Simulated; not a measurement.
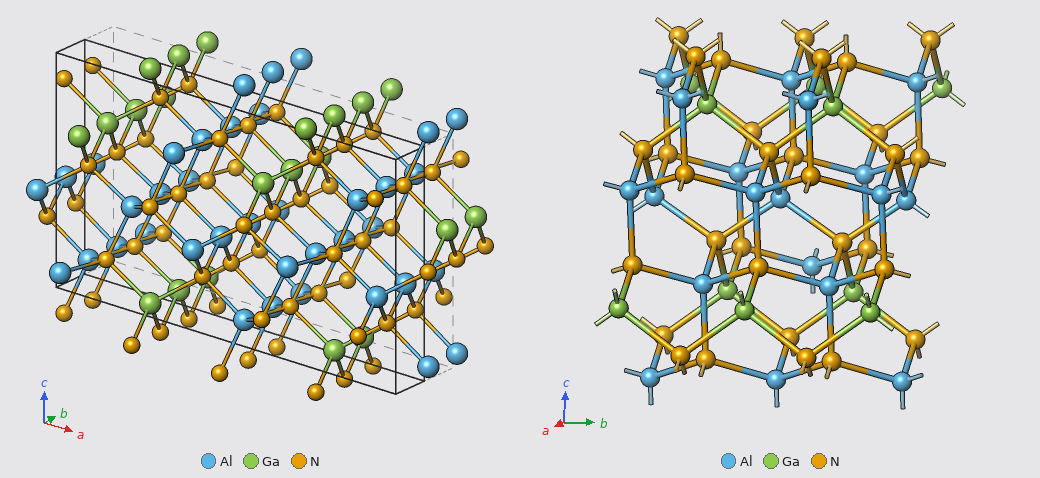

Left: the structure. Right: its underlying net. Nodes are coloured by element. Edges to nodes outside the piece are drawn as stubs.

Al2GaN3 (space group Cm, No. 8). Coordinates: coordinates from a relaxation with DFT PBE, scalar-relativistic, plane waves, PAW.

Bonds are taken as Al–N below 2.2 Å and Ga–N below 2.2 Å; no other contact counts. The graph is simplified in the usual way: terminal and isolated atoms are pruned, two-connected atoms become edges.

The result is a uninodal 4-connected, three-periodic net: Al, Ga and N are 4-connected nodes. It is the lon net, known from lonsdaleite, wurtzite and tridymite. It is a single net, without interpenetration.

| node | links | point symbol | coordination sequence |
| --- | --- | --- | --- |
| Al, Ga and N | 4 | 6^6 | 4 12 25 44 67 96 |

Time and hardware: the PBE cell relaxation behind this (12 atoms in its input) took 15 s of wall time on 4 threads of AMD EPYC 9R45 (Zen 5). The host was shared, and the program was a development build.
